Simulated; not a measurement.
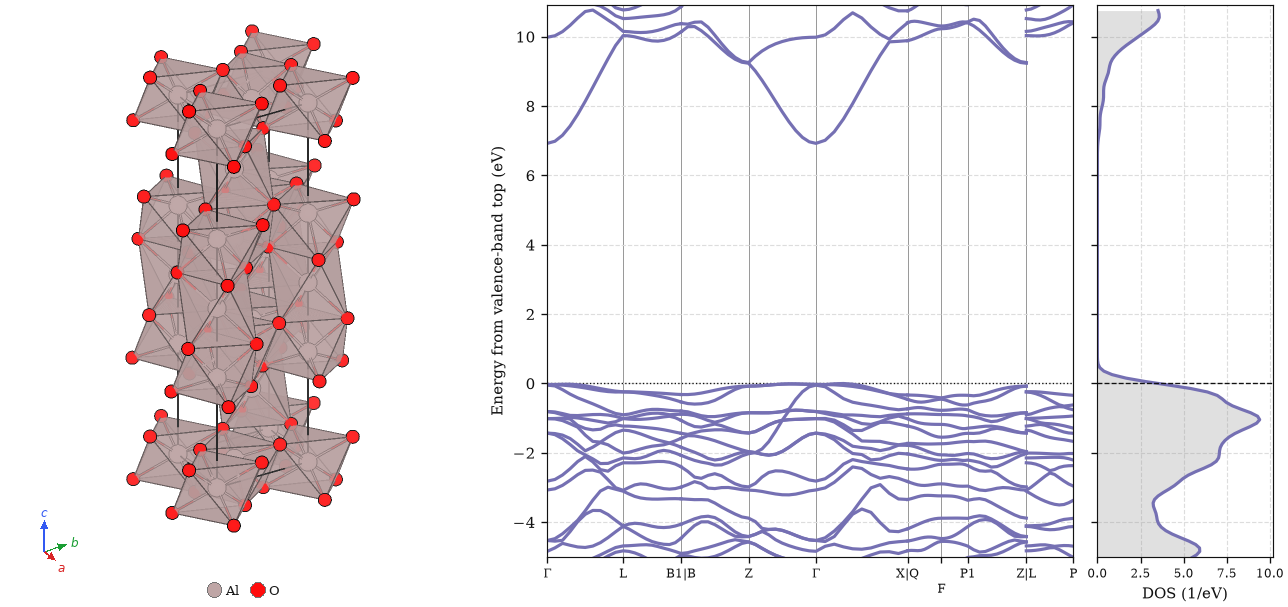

Band structure and density of states, beside the structure. Energies are counted from the top of the valence band. The DOS curve is built from the levels of the k mesh with Gaussians 0.55 eV wide, which also blur the band edges; ripples of that width can come from the mesh.

System: Al2O3, space group R-3, 10 atoms in the primitive cell.

```
Al O
1.0
     2.39880    1.38495    4.46271
    -2.39880    1.38495    4.46271
     0.00000   -2.76990    4.46271
Al O
4 6
Direct
  0.69320 0.69320 0.69320
  0.30680 0.30680 0.30680
  0.50000 0.50000 0.50000
  0.00000 0.00000 0.00000
  0.10797 0.39604 0.72036
  0.27964 0.89203 0.60396
  0.60396 0.27964 0.89203
  0.39604 0.72036 0.10797
  0.72036 0.10797 0.39604
  0.89203 0.60396 0.27964
```

Method: r2SCAN, built-in PAW, no spin polarisation, no spin-orbit coupling, 7×7×7 k mesh, 500 eV cutoff.

Question: What does the band structure say about the gap?

Answer: The material is gapped. The gap along this path is 6.93 eV, from the valence-band top between Γ and X to the conduction-band bottom at Γ; the smallest direct gap, at Γ, is only slightly larger at 6.95 eV. At Γ the top valence band lies only 0.03 eV lower.

Question: What are the direct gaps at F, P1 and L?

Answer: The direct gaps are 10.64 eV at F, 10.74 eV at P1 and 10.27 eV at L.

Question: How much do the top valence band and the lowest conduction band disperse along the path?

Answer: The top valence band spans 0.4 eV and the lowest conduction band 3.5 eV.

The PAW data sets were made with another functional. LDA, GGA and most meta-GGA functionals understate gaps. The usual form of Al2O3 is corundum. In reduced coordinates of the cell that was run, L is (0.5, 0, 0), B1 is (0.5, 0.231, −0.231), B is (0.769, 0.5, 0.231), Z is (0.5, 0.5, 0.5), X is (0.365, 0, −0.365), Q is (0.635, 0.365, 0), F is (0.5, 0.5, 0), P1 is (0.635, 0.635, 0.231) and P is (0.769, 0.365, 0.365).

Timing: a run of the r2SCAN band structure behind this (10 atoms in its input) took 15 s of wall time on 4 threads of Arm Neoverse V2, with a peak memory of 0.77 GiB. Command: `dft run input.yaml --threads 4 --pin off --max-ram 11264MiB --backend cpu --events-out ev --progress --plain --runs-dir out`. The host was shared, so the time is rough. The program was a development build.
